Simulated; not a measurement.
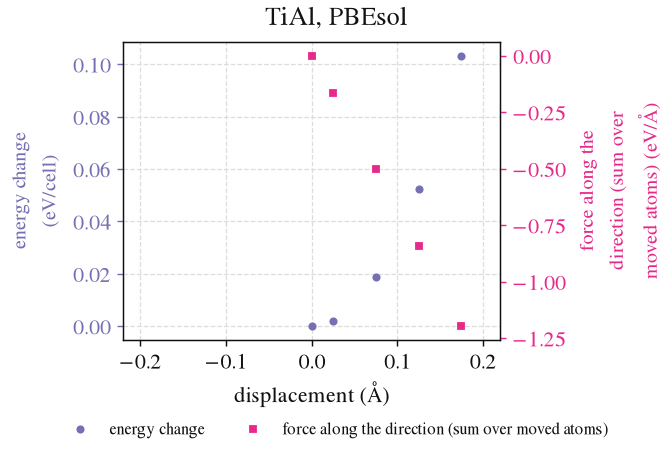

The picture above shows the energy change and force along the direction (sum over moved atoms) against displacement for TiAl, space group P-6m2 (No. 187).

Structure:
```yaml
crystal:
  lattice:
    - [2.86726, 0.00000, 0.00000]
    - [-1.43363, 2.48312, 0.00000]
    - [0.00000, 0.00000, 4.67808]
  atoms:
    - { symbol: Ti, position: [0.00000, 0.00000, 0.00000] }
    - { symbol: Al, position: [0.33333, 0.66667, 0.50000] }
```

Method: all atoms of one element of a crystal moved along a line, all else fixed, by plane-wave density functional theory with PAW datasets, free energies less that of the undisturbed cell; scalar-relativistic. Level: PBEsol, no spin polarisation.

| setting | value |
| --- | --- |
| wave cutoff | 420 eV |
| k mesh | 18×18×10 |
| occupations | Gaussian |
| smearing width | 0.15 eV |
| k shift | (0, 0, 0) (mesh steps) |
| start | as given |
| moved element | Ti |
| direction | (0, 0, 1) (Cartesian unit vector) |

The points at displacement −0.15, −0.05, 0.1 and 0.2 follow from computed ones by symmetry.

The points at displacement −0.200 Å, −0.150 Å, −0.100 Å, −0.050 Å, 0.050 Å, 0.100 Å, 0.150 Å and 0.200 Å are left out of the plot. What values does the calculation give there?

| displacement (Å) | energy change (eV/cell) | force along the direction (sum over moved atoms) (eV/Å) |
| --- | --- | --- |
| −0.200 | 0.1355 | 1.38 |
| −0.150 | 0.0756 | 1.02 |
| −0.100 | 0.0334 | 0.67 |
| −0.050 | 0.0083 | 0.33 |
| 0.050 | 0.0083 | −0.33 |
| 0.100 | 0.0334 | −0.67 |
| 0.150 | 0.0756 | −1.02 |
| 0.200 | 0.1355 | −1.38 |

Caveats: reference crystal is not relaxed.

Time and hardware: 9 of the runs behind this (PBEsol single point; inputs of 2 atoms) took 20 to 35 s of wall time each (median 24 s), on one thread of Intel Xeon at 2.5 GHz (Skylake/Cascade Lake). Launch command: `dft run input.yaml --threads 1 --pin off --max-ram 2560MiB --backend cpu --events-out ev --progress --plain --runs-dir out`. The hosts were shared, and the program was a development build.
